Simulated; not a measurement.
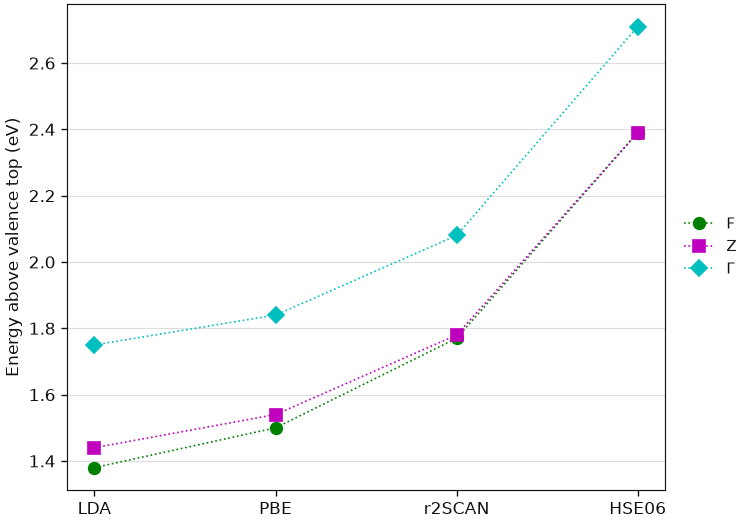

Lowest conduction level at each named k point, counted from the valence-band top at Z, by several methods on one cell of Se, space group R-3, 6 atoms in the primitive cell, relaxed with r2SCAN+rVV10; a = 11.249 Å, c = 4.466 Å (hexagonal axes). All runs are without spin-orbit coupling and carry no moments. The names follow the standardised cell of this lattice; in reduced coordinates of the cell that was run, F is (0.5, −0.5, 0) and Z is (0.5, −0.5, 0.5). The smallest gap lies off these points.

```
method  program  F (eV)  Z (eV)  Γ (eV)
   LDA  unnamed    1.38    1.44    1.75
   PBE  unnamed    1.50    1.54    1.84
r2SCAN  unnamed    1.77    1.78    2.08
 HSE06  unnamed    2.39    2.39    2.71
```

> Estimate the PBE0 values. It was run as: PBE0, built-in PAW set, 4×4×4 k mesh, 420 eV cutoff, fixed occupations.

PBE0 keeps the long-range exact exchange that HSE06 screens off, so it lies above HSE06, here by 0.71 eV at F. PBE0 gives 3.10 eV at F, 3.11 eV at Z and 3.42 eV at Γ, which is +1.60 eV from PBE at F.

> Does PBE0 shift these levels rigidly from PBE?

The shifts are +1.60 eV at F, +1.57 eV at Z and +1.58 eV at Γ, and at points that aren't plotted +1.60 eV (L): over the named points that both runs hold, a spread of 0.03 eV on a mean of 1.59 eV, so one shift describes them well.

> How do the methods rank at F?

From low to high: LDA 1.38, PBE 1.50, r2SCAN 1.77, HSE06 2.39, PBE0 3.10 eV.

Settings. LDA: built-in PAW set, 6×6×6 k mesh, 420 eV cutoff, fixed occupations. PBE: built-in PAW set, 6×6×6 k mesh, 420 eV cutoff, Fermi-Dirac smearing of 0.02 eV. r2SCAN: built-in PAW set, 6×6×6 k mesh, 500 eV cutoff, fixed occupations. HSE06: built-in PAW set, 4×4×4 k mesh, 420 eV cutoff, fixed occupations.

These are five of the 6 methods that were run on this cell. Spin-orbit coupling is left out, which matters for Se. The cell comes from a database of computed structures, and whether it is the stable form of this composition wasn't checked. LDA, r2SCAN, HSE06 and PBE0: the PAW data sets were made with another functional. LDA, GGA and most meta-GGA functionals understate gaps. HSE06 and PBE0: the k mesh is thin for exact exchange. Over all k points computed the smallest gap is 1.03 eV in LDA, 1.16 eV in PBE, 1.44 eV in r2SCAN, 2.03 eV in HSE06 and 2.72 eV in PBE0, from the valence top at Z to the conduction bottom at (0.151, 0.219, −0.232) in reduced coordinates. The names follow the standardised cell of this lattice; in reduced coordinates of the cell that was run, L is (0.5, 0, 0).

Wall times with 6 atoms in the input: LDA single point, 6.7 s; PBE single point, 7.9 s; r2SCAN single point, 16 s; HSE06 single point, 2.9 min; PBE0 single point, 2.9 min. They ran on 4 threads of Arm Neoverse V1. Launch command of the longest: `dft run input.yaml --threads 4 --pin off --max-ram 5529MiB --backend cpu --events-out ev --progress --plain --runs-dir out`. The times give a sense of scale, and aren't a controlled comparison. The hosts were shared, so the times are rough. The program was a development build.
